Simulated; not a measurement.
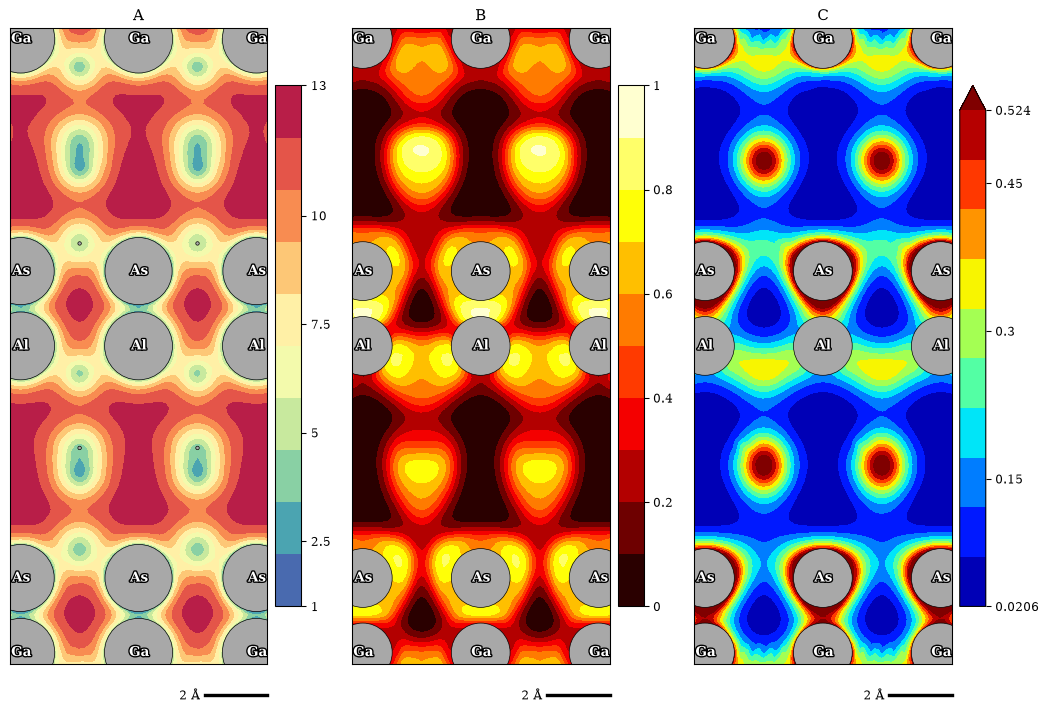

AlGaAs2: 3 fields on the (100) plane of the conventional cell, with unlabelled colour scales. Grey discs cover the atomic cores.

Space group R3m; a structure from a database of computed crystals, not necessarily the ambient phase; started from the database structure prototype, which need not be the ambient phase; changed on purpose from its base cell (biaxial xy strain -6.0%); computed pressure about 14 GPa in this cell.

These are results of DFT, PBE, plane waves, PAW, not measurements.

Question: Match the panels to the quantities (electron localisation function, electrostatic potential energy of an electron and valence pseudo-density).

Answer: Panel A: electrostatic potential energy of an electron (low next to the atoms, rising into the space between them). Panel B: electron localisation function. Panel C: valence pseudo-density. From the grid: Al–As (2.39 Å): the density is about 0.52 e/Å³ at the midpoint; the ELF peaks at about 0.95 between the atoms (localised, covalent bonding).

Timing: the PBE single point behind this (4 atoms in its input) took 4.6 s on 4 threads of Arm Neoverse V2, with a peak memory of 0.43 GiB. Command: `dft run input.yaml --threads 4 --pin off --max-ram 4608MiB --backend cpu --events-out ev --progress --plain --runs-dir out`. The host was shared, so the time is rough. The program was a development build.
